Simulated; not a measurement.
Nudged elastic band of LiSi₃₂ (part 2 of 2)

Continued. System: LiSi₃₂ (defect cell, 33 atoms in the cell). Method: DFT PBE, scalar-relativistic, plane waves, PAW, no spin polarisation; cutoff 420 eV, 2×2×2 k-mesh, Gaussian smearing of 0.02 eV. The structure derives from a Materials Project entry. It belongs to a series of runs on one base structure; here: climbing-image band for the jump of Li by 2.37 A.

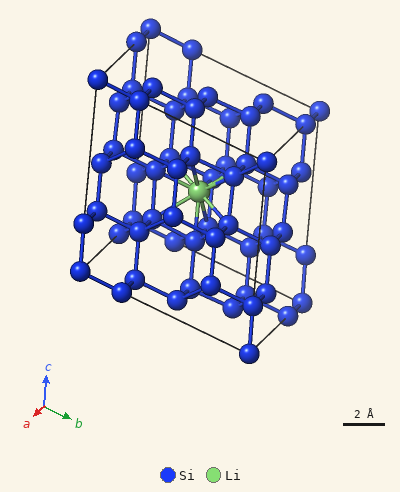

**Figure 1.** The input geometry (ball-and-stick view of the cell of the calculation, seen slightly off an axis).

## Output, continued
```
  k-point 3: bands = ["-40.1177", "-5.4648", "-4.4745", "-4.4325", "-4.4250", "-4.4064", "-3.6426", "-3.6292", "-3.6154", "-3.5818", "-3.3846", "-2.7284", "-2.7014", "-2.6730", "-2.6683", "-1.6281", "-1.6028", "-1.6004", "-1.5948", "-0.4900", "-0.4756", "-0.4340", "-0.4217", "-0.2483", "-0.2254", "-0.2097", "-0.2054", "0.3517", "1.7630", "1.7785", "1.8011", "1.8192", "1.9243", "1.9258", "1.9540", "1.9587", "2.6529", "2.7273", "2.7305", "2.7508", "3.2981", "3.3901", "3.4277", "3.4305", "3.4866", "3.4965", "3.5437", "3.5475", "3.5550", "3.5752", "3.6364", "3.6434", "3.6664", "3.6798", "4.6224", "4.6321", "4.6813", "4.6973", "4.7206", "4.8002", "4.8055", "4.8403", "4.8663", "5.2825", "5.2928", "6.6765", "7.5729", "7.8944", "7.9656", "8.0153", "8.0532", "8.0770", "8.3261", "8.3340", "8.3580", "8.3743", "8.4013", "8.4827", "8.5093", "8.5096", "8.8301", "8.8766", "8.9459", "8.9605", "9.5012", "9.5758", "9.5929", "9.6673", "9.6934", "9.7545", "9.7838", "9.7989", "9.9030", "9.9043", "9.9177", "9.9259", "9.9550", "9.9677", "10.1501"]
this run last wrote the band of iteration 3 to [file]
--- NEB band (7 images, 3 band iterations, 104 SCF iterations) ---
  forward barrier  = 0.580744 eV
  backward barrier = 0.580744 eV
  lagrangian_above_aufbau_ev (what the smearing adds, to first order; not taken off the barriers): saddle image -0.007713 eV, end points -0.007712 and -0.007712 eV
  climbing image's point = of an order that was not read
  energies are F+E_penalty+E_count in eV, relative to image 0
  image     s (Å)  Δ vs image 0  max|band force component| (eV/Å)
      0    0.0000      0.000000                                 —
      1    0.3988      0.158456                          7.422e-3
      2    0.7978      0.444936                          1.458e-2
  *   3    1.1969      0.580744                          1.326e-2
      4    1.5960      0.444936                          1.458e-2
      5    1.9949      0.158456                          7.426e-3
      6    2.3938      0.000000                                 —
  climbing-image geometry (image 3):
  cell:  # Å, volume = 654.7029 Å³
    - [5.470093659, -5.470093659, -5.470093659]
    - [-5.470093659, -5.470093659, 5.470093659]
    - [-5.470093659, 5.470093659, -5.470093659]
  atoms:
    - { symbol: Si, position: [0.5000186508099447, 0.751353551419391, -0.00015489379783686918] }
    - { symbol: Si, position: [0.5000202880034181, -0.00014169557034635072, 0.7513459943109193] }
    - { symbol: Si, position: [0.5042690094425153, 0.24375872588550274, 0.5042833172945106] }
    - { symbol: Si, position: [0.24880922957623763, 0.7551384707333527, 0.24881997849088866] }
    - { symbol: Si, position: [0.5042724892034319, 0.5042994138573311, 0.243757384299995] }
    - { symbol: Si, position: [0.24984416676802698, -0.0005537824362273208, -0.0005609627002251399] }
    - { symbol: Si, position: [0.2488094609678896, 0.24882797352197458, 0.7551337410063437] }
    - { symbol: Si, position: [-0.00016637819011228183, 0.7513524219651353, 0.5000296690300987] }
    - { symbol: Si, position: [0.24375537927027227, 0.5043014956810229, 0.5042891978374459] }
    - { symbol: Si, position: [-0.0005769899927090399, -0.0005586452651571566, 0.24984674169901022] }
    - { symbol: Si, position: [-0.0005856431031940473, 0.24985398607084203, -0.0005746190833340326] }
    - { symbol: Si, position: [0.7493990604256338, 0.7494186769190444, 0.749410728725528] }
    - { symbol: Si, position: [-0.00016375292109213624, 0.5000430978231301, 0.7513439693638716] }
    - { symbol: Si, position: [0.751340238289095, -0.00014338440376607253, 0.5000342382826288] }
    - { symbol: Si, position: [0.7551267069615708, 0.2488281752470084, 0.2488202472878389] }
    - { symbol: Si, position: [0.7513394735688231, 0.5000460107062277, -0.0001541167080049699] }
    - { symbol: Si, position: [0.24995689353031497, 0.7501637431607259, -0.0013439543146157307] }
    - { symbol: Si, position: [0.24995399009259886, 0.9986605415121546, 0.7501541088940834] }
    - { symbol: Si, position: [0.24570058766017122, 0.2457275044183051, 0.5062426161980693] }
    - { symbol: Si, position: [-0.0013524229490396167, 0.750166370313144, 0.24997031090231836] }
    - { symbol: Si, position: [0.2456984987419853, 0.5062446226613371, 0.2457108049244318] }
    - { symbol: Si, position: [1.0005813094147065, 1.0006009375581695, 1.0005892752044396] }
    - { symbol: Si, position: [-0.0013535626386048383, 0.24998135588504128, 0.7501548965216754] }
    - { symbol: Si, position: [0.7505586361372967, 0.7505769908204498, 0.5001532537170513] }
    - { symbol: Si, position: [-0.0051384731486321614, 0.5011907651720607, 0.5011800226580546] }
    - { symbol: Si, position: [0.7501433910935342, 0.9986597556672532, 0.24996575862386375] }
    - { symbol: Si, position: [0.7501417118704823, 0.24997972768080917, -0.0013460046188351615] }
    - { symbol: Si, position: [0.5001460274484282, 0.7505856406815462, 0.7505746206381897] }
    - { symbol: Si, position: [0.7505537815662181, 0.5001558197044833, 0.7505609721858474] }
    - { symbol: Si, position: [0.5011718233702257, 0.9948733013286806, 0.5011797447699683] }
    - { symbol: Si, position: [0.5062412745844884, 0.2457309889145743, 0.24571669358820403] }
    - { symbol: Si, position: [0.501172039552345, 0.5011905388083866, -0.00513374336898729] }
    - { symbol: Li, position: [0.3750032565437301, 0.3749967516084134, 0.3750000081365632] }
```

## The last band as extended XYZ (Å, eV, eV/Å)
```
33
Lattice="5.4701 -5.4701 -5.4701 -5.4701 -5.4701 5.4701 -5.4701 5.4701 -5.4701" Properties=species:S:1:pos:R:3:forces:R:3 image=0 energy=-20550.36828
Si   -1.3747   -6.8407    1.3705   -0.0003   0.0014   0.0012
Si   -1.3747    1.3705   -6.8406   -0.0002   0.0010   0.0013
Si   -1.3207   -1.3191   -4.1494    0.0047   0.0005  -0.0043
Si   -4.0995   -4.0996    1.3748   -0.0014   0.0011   0.0002
Si   -1.3206   -4.1493   -1.3190    0.0034  -0.0046  -0.0015
Si    1.3759   -1.3717   -1.3716   -0.0018   0.0031   0.0026
Si   -4.0995    1.3746   -4.0995   -0.0014   0.0000   0.0007
Si   -6.8415   -1.3745    1.3714    0.0004   0.0003  -0.0005
Si   -4.1511   -1.3192   -1.3190    0.0024  -0.0019  -0.0024
Si   -1.3706    1.3747   -1.3706   -0.0007   0.0000   0.0013
Si   -1.3705   -1.3706    1.3747   -0.0013   0.0013   0.0003
Si   -4.1511   -4.1493   -4.1495    0.0013  -0.0047  -0.0032
Si   -6.8416    1.3715   -1.3746    0.0011  -0.0009  -0.0002
Si    1.3716   -1.3759   -6.8417   -0.0028   0.0020   0.0028
Si    1.3746   -4.0986   -4.0986    0.0000  -0.0008  -0.0010
Si    1.3716   -6.8417   -1.3759   -0.0026   0.0031   0.0019
Si   -2.7347   -5.4698    2.7347   -0.0008  -0.0017   0.0008
Si   -8.2048   -2.7354    0.0004   -0.0004   0.0007  -0.0019
Si   -2.7358    0.0127   -2.7343    0.0003  -0.0007  -0.0004
Si   -5.4705   -2.7354    2.7347    0.0020   0.0007   0.0005
Si   -2.7358   -2.7343    0.0129    0.0009  -0.0005  -0.0013
Si   -5.5037   -5.5053   -5.5054   -0.0032   0.0007   0.0003
Si   -5.4705    2.7347   -2.7354    0.0019   0.0008   0.0010
Si   -2.7353   -5.4813   -2.7349   -0.0006  -0.0033   0.0011
Si   -5.5058    0.0358    0.0357    0.0023  -0.0028  -0.0023
Si   -2.7347   -8.2054    0.0004   -0.0009   0.0006  -0.0019
Si    2.7354   -5.4698   -2.7354   -0.0007  -0.0018   0.0007
Si   -5.4830   -2.7344   -2.7343    0.0012  -0.0003  -0.0008
Si   -2.7352   -2.7348   -5.4814   -0.0018   0.0007  -0.0036
Si   -5.4348   -5.4365   -0.0352   -0.0007   0.0027   0.0005
Si    0.0114   -2.7347   -2.7349    0.0032   0.0003   0.0019
Si    0.0353   -5.5053    0.0336   -0.0005   0.0007   0.0030
Li   -2.7350   -2.7350   -2.7352   -0.0030   0.0024   0.0032
33
Lattice="5.4701 -5.4701 -5.4701 -5.4701 -5.4701 5.4701 -5.4701 5.4701 -5.4701" Properties=species:S:1:pos:R:3:forces:R:3 image=3 energy=-20549.78753
Si   -1.3740   -6.8460    1.3757    0.0044   0.0025  -0.0032
Si   -1.3740    1.3756   -6.8459    0.0044  -0.0031   0.0026
Si   -1.3335   -1.3333   -4.1835    0.0083   0.0080  -0.0133
Si   -4.1307   -4.1306    1.4086   -0.0041  -0.0042  -0.0022
Si   -1.3335   -4.1836   -1.3332    0.0085  -0.0131   0.0081
Si    1.3728   -1.3667   -1.3666   -0.0047   0.0032   0.0034
Si   -4.1308    1.4085   -4.1306   -0.0041  -0.0023  -0.0041
Si   -6.8461   -1.3738    1.3757    0.0025   0.0044  -0.0032
Si   -4.1837   -1.3334   -1.3333   -0.0127   0.0082   0.0082
Si   -1.3668    1.3729   -1.3666    0.0031  -0.0048   0.0033
Si   -1.3668   -1.3667    1.3731    0.0032   0.0032  -0.0051
Si   -4.0995   -4.0993   -4.0992   -0.0006  -0.0007  -0.0008
Si   -6.8461    1.3755   -1.3737    0.0025  -0.0030   0.0045
Si    1.3755   -1.3739   -6.8459   -0.0030   0.0044   0.0027
Si    1.4084   -4.1307   -4.1306   -0.0021  -0.0042  -0.0042
Si    1.3754   -6.8460   -1.3738   -0.0030   0.0027   0.0045
Si   -2.7288   -5.4781    2.7435   -0.0045   0.0030  -0.0025
Si   -8.1989   -2.7266   -0.0079   -0.0045  -0.0027   0.0030
Si   -2.7693    0.0810   -2.7690   -0.0081   0.0131  -0.0085
Si   -5.4782   -2.7287    2.7435    0.0032  -0.0044  -0.0025
Si   -2.7693   -2.7691    0.0812   -0.0082  -0.0082   0.0127
Si   -5.4734   -5.4733   -5.4732    0.0008   0.0007   0.0006
Si   -5.4782    2.7434   -2.7286    0.0032  -0.0025  -0.0044
Si   -2.7360   -5.4755   -2.7358   -0.0033   0.0048  -0.0031
Si   -5.5112    0.0280    0.0282    0.0022   0.0042   0.0041
Si   -2.7267   -8.1988   -0.0079   -0.0027  -0.0044   0.0030
Si    2.7433   -5.4781   -2.7286   -0.0026   0.0031  -0.0044
Si   -5.4756   -2.7359   -2.7358    0.0051  -0.0032  -0.0032
Si   -2.7359   -2.7359   -5.4753   -0.0034  -0.0032   0.0047
Si   -5.4421   -5.4420   -0.0409    0.0042   0.0042   0.0021
Si    0.0809   -2.7693   -2.7691    0.0133  -0.0080  -0.0083
Si    0.0280   -5.5111    0.0282    0.0041   0.0023   0.0041
Li   -2.0513   -2.0513   -2.0513   -0.0010   0.0000   0.0010
33
Lattice="5.4701 -5.4701 -5.4701 -5.4701 -5.4701 5.4701 -5.4701 5.4701 -5.4701" Properties=species:S:1:pos:R:3:forces:R:3 image=6 energy=-20550.36828
Si   -1.3672   -6.8373    1.3679   -0.0010  -0.0008  -0.0019
Si   -1.3672    1.3672   -6.8379   -0.0007   0.0018   0.0007
Si   -1.3677   -1.3678   -4.1139   -0.0019  -0.0003  -0.0032
Si   -4.1383   -4.1384    1.4032    0.0023   0.0028  -0.0023
Si   -1.3683   -4.1153   -1.3668    0.0004   0.0007  -0.0003
Si    1.3789   -1.3678   -1.3673    0.0036  -0.0007   0.0018
Si   -4.1362    1.4028   -4.1379   -0.0030  -0.0007   0.0005
Si   -6.8373   -1.3672    1.3680   -0.0005  -0.0007  -0.0020
Si   -4.1155   -1.3682   -1.3667    0.0013   0.0005  -0.0008
Si   -1.3677    1.3787   -1.3673   -0.0011   0.0033   0.0006
Si   -1.3683   -1.3682    1.3804    0.0008   0.0003  -0.0012
Si   -4.0673   -4.0673   -4.0690   -0.0003  -0.0007   0.0032
Si   -6.8373    1.3672   -1.3679   -0.0008   0.0017   0.0008
Si    1.3671   -1.3672   -6.8379    0.0019  -0.0006   0.0009
Si    1.4028   -4.1362   -4.1378   -0.0005  -0.0027   0.0007
Si    1.3671   -6.8373   -1.3678    0.0019  -0.0007   0.0004
Si   -2.7280   -5.4740    2.7390    0.0002   0.0009  -0.0011
Si   -8.1967   -2.7309   -0.0041   -0.0019  -0.0031   0.0026
Si   -2.7836    0.0467   -2.7819    0.0015   0.0046  -0.0034
Si   -5.4740   -2.7280    2.7389    0.0004  -0.0003  -0.0004
Si   -2.7835   -2.7834    0.0485    0.0024   0.0019  -0.0024
Si   -5.4231   -5.4234   -5.4215    0.0032   0.0047  -0.0013
Si   -5.4730    2.7381   -2.7279   -0.0012  -0.0014   0.0003
Si   -2.7320   -5.4772   -2.7320   -0.0013   0.0000   0.0007
Si   -5.4773   -0.0029   -0.0031   -0.0002  -0.0011   0.0014
Si   -2.7309   -8.1968   -0.0041   -0.0028  -0.0020   0.0028
Si    2.7381   -5.4730   -2.7278   -0.0013  -0.0010   0.0002
Si   -5.4772   -2.7320   -2.7321   -0.0003  -0.0013   0.0013
Si   -2.7310   -2.7309   -5.4785   -0.0026  -0.0031   0.0018
Si   -5.4740   -5.4740   -0.0071    0.0010   0.0008   0.0000
Si    0.0469   -2.7835   -2.7819    0.0043  -0.0005  -0.0047
Si   -0.0030   -5.4772   -0.0031   -0.0007   0.0000   0.0014
Li   -1.3674   -1.3676   -1.3676   -0.0032  -0.0024   0.0030
```

This output came from the following input.

## Input
```yaml
crystal:
  lattice:
    - [5.470093659, -5.470093659, -5.470093659]
    - [-5.470093659, -5.470093659, 5.470093659]
    - [-5.470093659, 5.470093659, -5.470093659]
  atoms:
    - { symbol: Si, position: [0.5000108289, 0.7509321692, 0.0003819521] }
    - { symbol: Si, position: [0.5000079186, 0.0003912, 0.7509372368] }
    - { symbol: Si, position: [0.4998584784, 0.241293773, 0.5000047626] }
    - { symbol: Si, position: [0.2490707376, 0.7494520356, 0.2490583131] }
    - { symbol: Si, position: [0.4998318465, 0.4999829812, 0.2412750608] }
    - { symbol: Si, position: [0.2507492058, -0.0003888675, -0.0003941325] }
    - { symbol: Si, position: [0.2490700469, 0.2490654782, 0.7494382218] }
    - { symbol: Si, position: [0.0002847931, 0.750996206, 0.4999997461] }
    - { symbol: Si, position: [0.2411464367, 0.5000122038, 0.5000002539] }
    - { symbol: Si, position: [-0.0003717138, -0.0003738745, 0.2505584943] }
    - { symbol: Si, position: [-0.0003726723, 0.2505488087, -0.0003856113] }
    - { symbol: Si, position: [0.7585600679, 0.7587090203, 0.7587308665] }
    - { symbol: Si, position: [0.0002853419, 0.5000018437, 0.751005791] }
    - { symbol: Si, position: [0.751139627, 0.0003882913, 0.5000012209] }
    - { symbol: Si, position: [0.7492806652, 0.2489929709, 0.2489908785] }
    - { symbol: Si, position: [0.7511450741, 0.5000064965, 0.000397424] }
    - { symbol: Si, position: [0.2499991172, 0.7499385579, -4.9761e-06] }
    - { symbol: Si, position: [0.2499906398, 1.0000025974, 0.7499331966] }
    - { symbol: Si, position: [0.2487679514, 0.2489024621, 0.4999977863] }
    - { symbol: Si, position: [6.04846e-05, 0.7500718368, 0.2500685577] }
    - { symbol: Si, position: [0.2487523007, 0.5000048748, 0.2488891493] }
    - { symbol: Si, position: [1.0064466476, 1.0062926214, 1.0062945446] }
    - { symbol: Si, position: [6.15724e-05, 0.2500659903, 0.7500640663] }
    - { symbol: Si, position: [0.7510069281, 0.7510488301, 0.5000067169] }
    - { symbol: Si, position: [-0.0065346027, 0.4999907489, 0.4999988723] }
    - { symbol: Si, position: [0.7499936965, 0.9999981563, 0.2499356712] }
    - { symbol: Si, position: [0.7500008828, 0.2499408613, 5.188e-07] }
    - { symbol: Si, position: [0.4998660833, 0.7511173847, 0.751110296] }
    - { symbol: Si, position: [0.7510108325, 0.4999917674, 0.7510541547] }
    - { symbol: Si, position: [0.500149167, 0.9937048356, 0.4999977644] }
    - { symbol: Si, position: [0.4999591193, 0.2489345859, 0.2489495733] }
    - { symbol: Si, position: [0.5001507183, 0.4999958661, -0.006295248] }
    - { symbol: Li, position: [0.5000066415, 0.4999918455, 0.5000045157] }
basis:
  ecutwfc: 420
  xc_grid: 2
kpoints:
  mp_grid: { grid: [2, 2, 2], shift: [0.5, 0.5, 0.5] }
hamiltonian:
  xc: pbe
scf:
  occupations: { method: gaussian, width: 0.02 }
output:
  forces: true
neb:
  images: 5
  f_tol: 0.05
  max_iterations: 70
  order_check: false
  final_atoms:
    - { symbol: Si, position: [0.4999340097, 0.7499384276, -6.40663e-05] }
    - { symbol: Si, position: [0.5000591387, -8.828e-07, 0.7499994812] }
    - { symbol: Si, position: [0.5010654141, 0.2500408807, 0.5010504267] }
    - { symbol: Si, position: [0.2500092511, 0.7565346027, 0.2500011277] }
    - { symbol: Si, position: [0.5010975379, 0.5012320486, 0.2500022137] }
    - { symbol: Si, position: [0.2500082326, -0.0010108325, -0.0010541547] }
    - { symbol: Si, position: [0.2500041339, 0.2498492817, 0.756295248] }
    - { symbol: Si, position: [-7.18368e-05, 0.7499395154, 0.4999314423] }
    - { symbol: Si, position: [0.2499951252, 0.5012476993, 0.5011108507] }
    - { symbol: Si, position: [-0.0010488301, -0.0010069281, 0.2499932831] }
    - { symbol: Si, position: [-0.0011173847, 0.2501339167, -0.001110296] }
    - { symbol: Si, position: [0.7437073786, 0.7435533524, 0.7437054554] }
    - { symbol: Si, position: [6.14421e-05, 0.5000008828, 0.7500049761] }
    - { symbol: Si, position: [0.7500018437, 6.3035e-06, 0.5000643288] }
    - { symbol: Si, position: [0.7562951644, 0.249850833, 0.2500022356] }
    - { symbol: Si, position: [0.7499974026, 0.5000093602, 6.68034e-05] }
    - { symbol: Si, position: [0.2499981563, 0.7497146581, -0.001005791] }
    - { symbol: Si, position: [0.2499935035, 0.9988549259, 0.749602576] }
    - { symbol: Si, position: [0.2500170188, 0.2501681535, 0.5087249392] }
    - { symbol: Si, position: [-0.000996206, 0.7497152069, 0.2500002539] }
    - { symbol: Si, position: [0.2499877962, 0.5088535633, 0.2499997461] }
    - { symbol: Si, position: [0.9912909797, 0.9914399321, 0.9912691335] }
    - { symbol: Si, position: [-0.0009321692, 0.2499891711, 0.7496180479] }
    - { symbol: Si, position: [0.7503738745, 0.7503717138, 0.4994415057] }
    - { symbol: Si, position: [0.0005479644, 0.5009292624, 0.5009416869] }
    - { symbol: Si, position: [0.7496117087, 0.998860373, 0.2499987791] }
    - { symbol: Si, position: [0.7496088, 0.2499920814, -0.0009372368] }
    - { symbol: Si, position: [0.4994511913, 0.7503726723, 0.7503856113] }
    - { symbol: Si, position: [0.7503888675, 0.4992507942, 0.7503941325] }
    - { symbol: Si, position: [0.5010070291, 1.0007193348, 0.5010091215] }
    - { symbol: Si, position: [0.508706227, 0.2501415216, 0.2499952374] }
    - { symbol: Si, position: [0.5009345218, 0.5009299531, 0.0005617782] }
    - { symbol: Li, position: [0.2500081545, 0.2499933585, 0.2499954843] }
```

Run as:
```bash
dft run input.yaml --threads 4 --pin off --max-ram 8192MiB --backend cpu --events-out ev --progress --plain --runs-dir out
```

## Results in brief

```json
{"quantity": "outcome", "value": "converged"}
{"quantity": "highest image above the start", "value": "0.581 eV"}
{"quantity": "highest image above the end", "value": "0.581 eV"}
{"quantity": "electrons treated", "value": "131"}
{"quantity": "hardware", "value": "4 threads of Intel Xeon (Granite Rapids), 16 GiB of memory available, shared host"}
{"quantity": "wall time", "value": "88 s (CPU time 4.2 min)"}
{"quantity": "peak memory", "value": "2.8 GiB"}
```

The order of the saddle point was not checked.
